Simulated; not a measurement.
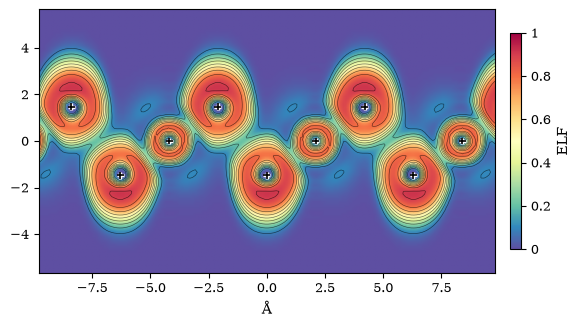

The ELF on a plane through atoms (crosses mark nuclei in the plane).

All numbers below come from DFT PBE+D3(BJ), scalar-relativistic, plane waves, PAW.

Candidates:
A. Zr6HN6 (slab), a = 6.45 Å, b = 6.45 Å, c = 22.69 Å, α = 90.00°, β = 90.00°, γ = 90.00°. Relaxed with some atoms or directions held in place (force components of up to 1.3 eV/Å remain).
B. Al27TeH6C2 (slab), a = 8.45 Å, b = 8.45 Å, c = 27.64 Å, α = 90.00°, β = 90.00°, γ = 120.00°. Computed without spin polarisation.
C. ZrS2 (slab), a = 10.91 Å, b = 10.91 Å, c = 18.92 Å, α = 90.00°, β = 90.00°, γ = 120.00°. 

**Which system is this?**

Candidate C: ZrS2 on the (110) plane of the calculation cell, a cut from vacuum to vacuum, which holds S and Zr. Zr–S (2.56 Å): the ELF peaks at about 0.85 in the valence shell of S, 0.8 Å from its nucleus, and is about 0.40 at the midpoint.

Timing: 3 timed runs behind this (PBE+D3(BJ) relaxation; inputs of 26 to 36 atoms) took 51 s to 6.8 min of wall time each, on 4 threads of various AMD EPYC, Arm Neoverse and Intel Xeon processors. The hosts were shared, so the times are rough. The program was a development build.
